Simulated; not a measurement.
Geometry relaxation, with input and output: EuSi₂ (part 1 of 2)

The run: geometry relaxation of EuSi₂ (6 atoms in the cell). Method and program: DFT, PBE, plane waves, PAW, Ueff = 6 eV on Eu f, spin-polarised.

The structure derives from a Materials Project entry. Figures and captions count atoms from 1; the log counts them from 0 in places.

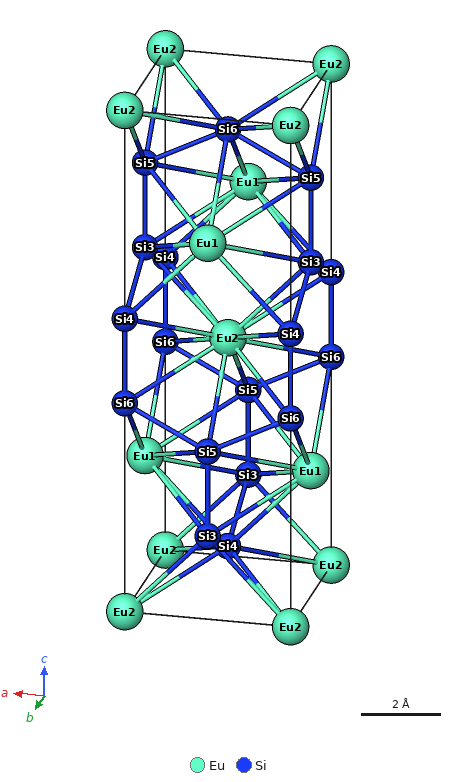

Figure 1. The structure as given in the input (ball-and-stick view of the cell 2 times as large as that of the calculation, set on its symmetry axes, seen at an oblique angle; atoms are numbered from 1 in the order of the input). Near neighbours in the crystal (not all of them lie inside the picture): Eu has 12 Si at 3.15 to 3.29 Å; Si has 6 Eu at 3.15 to 3.29 Å and 3 Si at 2.32 to 2.44 Å.

## The input
```yaml
crystal:
  lattice:
    - [-2.1736074705, 2.1736074705, 6.8733852421]
    - [2.1736074705, -2.1736074705, 6.8733852421]
    - [2.1736074705, 2.1736074705, -6.8733852421]
  atoms:
    - { symbol: Eu, position: [0.75, 0.25, 0.5], spin: 7.55 }
    - { symbol: Eu, position: [0.0, 0.0, 0.0], spin: 7.55 }
    - { symbol: Si, position: [0.1655861824, 0.6655861824, 0.5] }
    - { symbol: Si, position: [0.5844138176, 0.5844138176, 0.0] }
    - { symbol: Si, position: [0.3344138176, 0.8344138176, 0.5] }
    - { symbol: Si, position: [0.4155861824, 0.4155861824, 0.0] }
basis:
  ecutwfc: 300
  ecutrho_ratio: 4
kpoints:
  mp_grid: { grid: [6, 6, 6] }
hamiltonian:
  xc: pbe
  hubbard:
    sites:
      - { species: Eu, l: f, u_eff: 6.0, starting_ns: start.occupation_matrices }
    ns_hold: { iters: 6 }
scf:
  occupations: { method: gaussian, width: 0.05 }
  lower_state_search: "off"
output:
  forces: true
  stress: true
  eigenvalues: true
  populations: true
magnetization:
  spin_polarized: true
relax:
  f_tol: 0.01
  max_steps: 40
  cell: { stress_tol: 0.1, fix: [volume] }
```

Run on 2 threads of Arm Neoverse V1, 24 GiB of memory available, shared host.

Command:
```bash
dft run input.yaml --threads 2 --pin off --max-ram 5120MiB --backend cpu --events-out ev --progress --plain --runs-dir out
```

## Log
```
Warning: basis.ecutwfc = 300 eV is below the records' recommended 420 eV, and the density's cutoff is lower with it unless basis.ecutrho_ratio is high enough to keep the records' density cutoff: compare with a run at a higher cutoff
Warning: basis.ecutrho_ratio = 4 (ecutrho = 1200 eV) is below the records' recommended 1680 eV
basis.fft_grid_basis auto: the FFT boxes are laid along the combinations [[1, 0, 1], [0, 1, 1], [0, 0, 1]] of the cell's own vectors, 4.347, 4.347 and 7.529 Å long. The dense box has 25×25×45 points. Along the cell's own vectors, as sized, it would have 45×45×45, 3.24 times as many. Of the 16 symmetry operations that the crystal satisfies within crystal.symmetry.tolerance (time reversal apart; of a slab, those that keep its plane) the dense box along the cell's own vectors carries 16, and the one as laid loses 12 of those. basis.fft_grid_basis: typed keeps the cell's own vectors: state it where this run's energies or levels are differenced outside the engine with another run's, or held beside a run that keeps those vectors.
Eu: projections on atomic orbitals take those of the free atom [Kr 4d10] 4f7 5s2 5p6 5d0 6s2, of charge +0.00 (hamiltonian.pseudopotentials.projection_atoms); the dataset's partial waves leave at most 1.0e-3 of an orbital's norm unspanned inside its sphere
Si: projections on atomic orbitals take those of the free atom [Ne] 3s2 3p2, of charge +0.00 (hamiltonian.pseudopotentials.projection_atoms); the dataset's partial waves leave at most 6.1e-8 of an orbital's norm unspanned inside its sphere
hamiltonian.hubbard.sites[].starting_ns: atoms 0, 1 take their starting occupation matrices from start.occupation_matrices, whose run converged (SHA-256 )
Engine: dft, aarch64-unknown-linux-gnu
Pseudopotentials: kind: paw
Pseudopotential: Eu, paw, valence charge 17, recommended cutoff 420 eV (normal), Eu.paw
Pseudopotential: Si, paw, valence charge 4, recommended cutoff 420 eV (normal), Si.paw
Functional definition: PBE
  parameter kappa = 0.804
  parameter beta = 0.06672455060314922
  exchange = pbe_x(kappa = kappa, mu = beta*pi^2/3)
  correlation = pbe_c(beta = beta)
Crystal: 6 atoms, lattice volume = 129.895 Å³
Basis set: ecut = 300 eV, 1559 PW (Γ), FFT grids on a1+a3, a2+a3, a3, exchange–correlation on 50×50×90 points (8 copies of the dense FFT grid, shifted against one another)
Bands: 40, of which v1, the nominal top of the filled ones, is band 25 counted from 1 (24 counted from 0)
Symmetry: 16 space group operations
Space group: I41/amd (ITA 141), of the structure as read, at distance tolerance 5.1e-5 Å
Magnetic group: BNS 141.551 (UNI 1211), of the structure as read, at distance tolerance 5.1e-5 Å
k-points: 30 of 216
Non-local potential: Eu, projectors of the file, l = 0: 3, l = 1: 2, l = 2: 2, l = 3: 3
Non-local potential: Si, projectors of the file, l = 0: 2, l = 1: 2, l = 2: 2
PAW form: soft (Blöchl's): semilocal exchange-correlation on the pseudo side does not see the compensation charge
PAW one-centre angular grid: Eu, 590 points (default); XC on 64 Gauss nodes
PAW one-centre angular grid: Si, 110 points (default); XC on 64 Gauss nodes
Initial density: superposition of atomic densities (chi_scale 0.1, normalization cell)
Starting moments: Σ|m| = 15.1 μB on 2 of 6 sites
Initial wavefunctions: pseudopotential atomic-orbital guess
Functional: x = pbe(κ = 0.804, μ = 0.2195149727645171), c = pbe(β = 0.06672455060314922)
SCF iter   1: F=—  HF=-20074.104851 eV  |F-HF|=—  |Δ(HF+E_count)|=         —  Δρ=2.39e-1 (↑2.39e-1 ↓1.82e-1)  dr2=4.61e0  dr2_m=5.23e1  M=14.462 μB ∫|m|=14.851 μB  β_m=1.00  ethr=3.10e-3  ⟨swp⟩=7.5  Hψ=11487  notcnv=0
preconditioner: auto → Kerker (q_TF=auto, 2.327 Å⁻¹)  [metal: Δε(μ)=0.015 eV  Ē_g=11.976 eV  σ=0.050 eV  W_gap=0.16  n_scr=32 (ndim 8)  ℏωp=22.1 eV  f_vac=0.000  D(μ)=2.11/eV (n_scr^D=10)]
spin=Collinear: Kerker preconditioning applied to the charge; magnetization (m = ρ↑ − ρ↓) channel mixes plain (no charge-response kernel on spin).
SCF iter   2: F=—  HF=-20062.579465 eV  |F-HF|=—  |Δ(HF+E_count)|=    1.15e1  Δρ=4.20e-2 (↑4.20e-2 ↓1.88e-2)  dr2=1.15e0  dr2_m=9.31e-1  M=14.074 μB ∫|m|=14.451 μB  β_m=1.00  ethr=3.10e-3  ⟨swp⟩=4.2  Hψ=6420  notcnv=0  defer=269
SCF iter   3: F=—  HF=-20067.609533 eV  |F-HF|=—  |Δ(HF+E_count)|=    5.03e0  Δρ=8.86e-3 (↑8.86e-3 ↓5.69e-3)  dr2=1.92e-1  dr2_m=1.22e-2  M=13.967 μB ∫|m|=14.295 μB  β_m=1.00  ethr=2.31e-3  ⟨swp⟩=4.3  Hψ=5396  notcnv=0  defer=275
SCF iter   4: F=—  HF=-20072.684290 eV  |F-HF|=—  |Δ(HF+E_count)|=    5.07e0  Δρ=5.89e-3 (↑5.89e-3 ↓3.12e-3)  dr2=1.70e-2  dr2_m=2.05e-2  M=13.960 μB ∫|m|=14.247 μB  β_m=0.30  ethr=3.84e-4  ⟨swp⟩=4.6  Hψ=5384  notcnv=0  defer=276
SCF iter   5: F=—  HF=-20075.742803 eV  |F-HF|=—  |Δ(HF+E_count)|=    3.06e0  Δρ=4.97e-3 (↑2.10e-3 ↓4.97e-3)  dr2=1.13e-2  dr2_m=1.37e-2  M=13.966 μB ∫|m|=14.255 μB  β_m=1.00  ethr=3.40e-5  ⟨swp⟩=3.1  Hψ=4773  notcnv=0  defer=267
SCF iter   6: F=—  HF=-20077.065140 eV  |F-HF|=—  |Δ(HF+E_count)|=    1.32e0  Δρ=7.75e-3 (↑7.75e-3 ↓1.47e-3)  dr2=5.02e-2  dr2_m=2.37e-2  M=13.952 μB ∫|m|=14.213 μB  β_m=0.30  ethr=2.27e-5  ⟨swp⟩=4.0  Hψ=5035  notcnv=0  defer=266
SCF iter   7: F=—  HF=-20077.693193 eV  |F-HF|=—  |Δ(HF+E_count)|=   6.28e-1  Δρ=2.08e-3 (↑1.31e-3 ↓2.08e-3)  dr2=1.22e-3  dr2_m=3.07e-3  M=13.965 μB ∫|m|=14.243 μB  β_m=1.00  ethr=2.27e-5  ⟨swp⟩=3.0  Hψ=5018  notcnv=0  defer=263
Mixer restart at iter 7: flushing history
SCF iter   8: F=—  HF=-20077.979524 eV  |F-HF|=—  |Δ(HF+E_count)|=         —  Δρ=7.43e-4 (↑4.27e-4 ↓7.43e-4)  dr2=1.51e-4  dr2_m=3.72e-4  M=13.965 μB ∫|m|=14.245 μB  β_m=1.00  ethr=2.45e-6  ⟨swp⟩=2.4  Hψ=4200  notcnv=0  defer=260
SCF iter   9: F=—  HF=-20078.106911 eV  |F-HF|=—  |Δ(HF+E_count)|=   1.27e-1  Δρ=4.47e-4 (↑2.77e-4 ↓4.47e-4)  dr2=2.72e-4  dr2_m=6.14e-5  M=13.966 μB ∫|m|=14.247 μB  β_m=1.00  ethr=3.01e-7  ⟨swp⟩=2.4  Hψ=4277  notcnv=0  defer=259
SCF iter  10: F=—  HF=-20078.167351 eV  |F-HF|=—  |Δ(HF+E_count)|=   6.04e-2  Δρ=6.14e-4 (↑6.14e-4 ↓3.45e-4)  dr2=6.75e-4  dr2_m=5.93e-5  M=13.967 μB ∫|m|=14.248 μB  β_m=1.00  ethr=3.01e-7  ⟨swp⟩=2.0  Hψ=3672  notcnv=0  defer=259
SCF iter  11: F=—  HF=-20078.194445 eV  |F-HF|=—  |Δ(HF+E_count)|=   2.71e-2  Δρ=1.86e-4 (↑1.16e-4 ↓1.86e-4)  dr2=6.65e-5  dr2_m=1.28e-5  M=13.966 μB ∫|m|=14.246 μB  β_m=1.00  ethr=3.01e-7  ⟨swp⟩=2.1  Hψ=3985  notcnv=0  defer=259
SCF iter  12: F=—  HF=-20078.208172 eV  |F-HF|=—  |Δ(HF+E_count)|=   1.37e-2  Δρ=1.98e-4 (↑1.98e-4 ↓1.44e-4)  dr2=1.14e-4  dr2_m=6.19e-6  M=13.967 μB ∫|m|=14.247 μB  β_m=0.30  ethr=1.33e-7  ⟨swp⟩=2.0  Hψ=3812  notcnv=0  defer=259
Mixer restart at iter 12: flushing history
spin-set hold released at iteration 12 (site moments contracting): the magnetisation degrees of freedom join the quasi-Newton model from the next iteration; the mixer history was flushed
SCF iter  13: F=—  HF=-20078.214358 eV  |F-HF|=—  |Δ(HF+E_count)|=   6.19e-3  Δρ=1.65e-4 (↑9.44e-5 ↓1.65e-4)  dr2=1.18e-5  dr2_m=1.88e-5  M=13.966 μB ∫|m|=14.246 μB  β_m=0.60  ethr=1.33e-7  ⟨swp⟩=2.2  Hψ=3646  notcnv=0  defer=259
SCF iter  14: F=—  HF=-20078.220618 eV  |F-HF|=—  |Δ(HF+E_count)|=   6.26e-3  Δρ=1.13e-4 (↑8.73e-5 ↓1.13e-4)  dr2=3.29e-5  dr2_m=3.12e-6  M=13.967 μB ∫|m|=14.246 μB  β_m=0.57  ethr=2.37e-8  ⟨swp⟩=3.5  Hψ=5150  notcnv=0  defer=259
SCF iter  15: F=—  HF=-20078.220644 eV  |F-HF|=—  |Δ(HF+E_count)|=   2.54e-5  Δρ=1.35e-4 (↑1.35e-4 ↓5.90e-5)  dr2=6.94e-6  dr2_m=1.10e-5  M=13.966 μB ∫|m|=14.245 μB  β_m=0.70  ethr=2.37e-8  ⟨swp⟩=2.1  Hψ=3654  notcnv=0  defer=258
SCF iter  16: F=—  HF=-20078.220644 eV  |F-HF|=—  |Δ(HF+E_count)|=   3.56e-7  Δρ=3.09e-5 (↑3.09e-5 ↓1.59e-5)  dr2=4.17e-7  dr2_m=6.32e-7  M=13.966 μB ∫|m|=14.245 μB  β_m=0.85  ethr=1.39e-8  ⟨swp⟩=2.0  Hψ=2908  notcnv=0  defer=258
iter 17 did not close the SCF: its close was put off until two iterations running show no level that it waits for move by more than its bar (scf_convergence_deferred on its scf_iter line)
SCF iter  17: F=-20078.220644 eV  HF=-20078.220644 eV  |F-HF|=1.44e-9  |Δ(HF+E_count)|=   8.79e-8  Δρ=2.24e-6 (↑1.89e-6 ↓2.24e-6)  dr2=5.82e-9  dr2_m=4.35e-9  M=13.966 μB ∫|m|=14.245 μB  β_m=0.92  ethr=2.00e-10  ⟨swp⟩=17.6  Hψ=16520  notcnv=0
iter 18 did not close the SCF: its close was put off until two iterations running show no level that it waits for move by more than its bar (scf_convergence_deferred on its scf_iter line)
SCF iter  18: F=-20078.220644 eV  HF=-20078.220644 eV  |F-HF|=3.64e-11  |Δ(HF+E_count)|=   3.73e-9  Δρ=4.33e-7 (↑3.58e-7 ↓4.33e-7)  dr2=4.79e-10  dr2_m=1.25e-10  M=13.966 μB ∫|m|=14.245 μB  β_m=0.96  ethr=1.16e-11  ⟨swp⟩=1.7  Hψ=6575  notcnv=0
SCF iter  19: F=-20078.220644 eV  HF=-20078.220644 eV  |F-HF|=1.09e-11  |Δ(HF+E_count)|=  1.38e-10  Δρ=1.64e-7 (↑1.64e-7 ↓9.66e-8)  dr2=9.10e-11  dr2_m=5.01e-12  M=13.966 μB ∫|m|=14.245 μB  ethr=1.00e-12  ⟨swp⟩=1.1  Hψ=6114  notcnv=0
SCF 1 converged in 19 iterations: F = -20078.220644 eV  dr2 = 9.10e-11
  greatest PAW one-centre occupation: 0.998 electrons in one spin orbital (limit 2), on the Eu atom at site 1 (counted from 0), in its partial waves of l = 0
relax step   1: F+E_penalty+E_count = -20078.22064417 eV  Δ(F+E_penalty+E_count) = +0.000e0 eV  max|allowed force component| = 1.736e-3 eV/Å  Δτ_max = 0.0000 Å  P = +0.010 GPa  Ω = 129.895 Å³  fix = [volume]  reactions: volume +0.010 GPa  (19 SCF iters, dr2 threshold 1.00e-7 eV, accepted)
Initial density: handed on by an earlier stage of this run
Starting moments: Σ|m| = 15.1 μB on 2 of 6 sites; this step starts from the density that it was given
Initial wavefunctions: pseudopotential atomic-orbital guess (no wavefunctions were taken with the density)
iter 1 solved again at ethr=3.90e-7 eV; its pass at ethr=3.10e-3 eV (dr2=1.95e-4 eV) is discarded
SCF iter   1: F=—  HF=-20078.220644 eV  |F-HF|=—  |Δ(HF+E_count)|=         —  Δρ=3.25e-7 (↑3.25e-7 ↓2.71e-7)  dr2=2.68e-10  dr2_m=5.03e-11  M=13.966 μB ∫|m|=14.245 μB  β_m=0.30  ethr=3.90e-7  ⟨swp⟩=4.6  Hψ=20828  notcnv=0
eigensolver tolerance schedule: the retry pair's looser diagonalisation over-reported the residual by 727963.94 of it (diagonalisation noise at an unbounded share of the residual, at the tolerance the schedule requests for it); recorded, not acted on — ethr = c·dr2/N_el stays at c = 1.0e-1
preconditioner: auto → Resta (q_TF=auto, 2.327 Å⁻¹)  ε∞=4.4  [insulator: Δε(μ)=0.085 eV  Ē_g=11.992 eV  σ=0.050 eV  W_gap=0.59  n_scr=32 (ndim 8)  ℏωp=22.1 eV  f_vac=0.000  D(μ)=1.76/eV (n_scr^D=10)  ε∞_Penn≈4.4]
spin=Collinear: Resta preconditioning applied to the charge; magnetization (m = ρ↑ − ρ↓) channel mixes plain (no charge-response kernel on spin).
SCF iter   2: F=—  HF=-20078.220644 eV  |F-HF|=—  |Δ(HF+E_count)|=   1.43e-7  Δρ=2.67e-7 (↑2.67e-7 ↓9.56e-8)  dr2=1.29e-10  dr2_m=1.81e-11  M=13.966 μB ∫|m|=14.245 μB  β_m=0.28  ethr=1.00e-12  ⟨swp⟩=4.9  Hψ=7359  notcnv=0
SCF iter   3: F=—  HF=-20078.220644 eV  |F-HF|=—  |Δ(HF+E_count)|=  1.09e-11  Δρ=1.30e-7 (↑1.30e-7 ↓7.72e-8)  dr2=4.46e-11  dr2_m=4.00e-12  M=13.966 μB ∫|m|=14.245 μB  β_m=0.49  ethr=1.00e-12  ⟨swp⟩=1.0  Hψ=2400  notcnv=0
SCF iter   4: F=—  HF=-20078.220644 eV  |F-HF|=—  |Δ(HF+E_count)|=  7.28e-12  Δρ=4.63e-8 (↑4.63e-8 ↓3.56e-8)  dr2=8.55e-12  dr2_m=4.03e-13  M=13.966 μB ∫|m|=14.245 μB  β_m=0.57  ethr=1.00e-12  ⟨swp⟩=1.0  Hψ=2400  notcnv=0
SCF iter   5: F=—  HF=-20078.220644 eV  |F-HF|=—  |Δ(HF+E_count)|=  1.82e-11  Δρ=2.49e-8 (↑2.49e-8 ↓1.33e-8)  dr2=1.61e-12  dr2_m=1.65e-13  M=13.966 μB ∫|m|=14.245 μB  β_m=0.79  ethr=1.00e-12  ⟨swp⟩=1.1  Hψ=2404  notcnv=0
SCF iter   6: F=—  HF=-20078.220644 eV  |F-HF|=—  |Δ(HF+E_count)|=  3.64e-12  Δρ=9.65e-9 (↑9.65e-9 ↓7.75e-9)  dr2=1.56e-13  dr2_m=4.38e-14  M=13.966 μB ∫|m|=14.245 μB  β_m=0.79  ethr=1.00e-12  ⟨swp⟩=1.1  Hψ=2408  notcnv=0
SCF iter   7: F=-20078.220644 eV  HF=-20078.220644 eV  |F-HF|=7.28e-12  |Δ(HF+E_count)|=  7.28e-12  Δρ=8.67e-9 (↑8.67e-9 ↓5.47e-9)  dr2=1.29e-13  dr2_m=3.18e-14  M=13.966 μB ∫|m|=14.245 μB  ethr=1.00e-12  ⟨swp⟩=4.0  Hψ=7699  notcnv=0
SCF 2 converged in 7 iterations: F = -20078.220644 eV  dr2 = 1.29e-13
relax step   2: F+E_penalty+E_count = -20078.22064417 eV  Δ(F+E_penalty+E_count) = -2.183e-11 eV  max|allowed force component| = 1.737e-3 eV/Å  Δτ_max = 0.0000 Å  P = +0.010 GPa  Ω = 129.895 Å³  fix = [volume]  reactions: volume +0.010 GPa  stress off target by 4.87e-4 GPa on what of the cell is left free  SCF on the basis re-selected at this cell (its energy is not comparable with the rows above)  (7 SCF iters)
```

Run time: the run behind this (6 atoms in its input) needed 24 s on 2 threads of Arm Neoverse V1. The machine was shared, so the time is rough. The program was a development build.
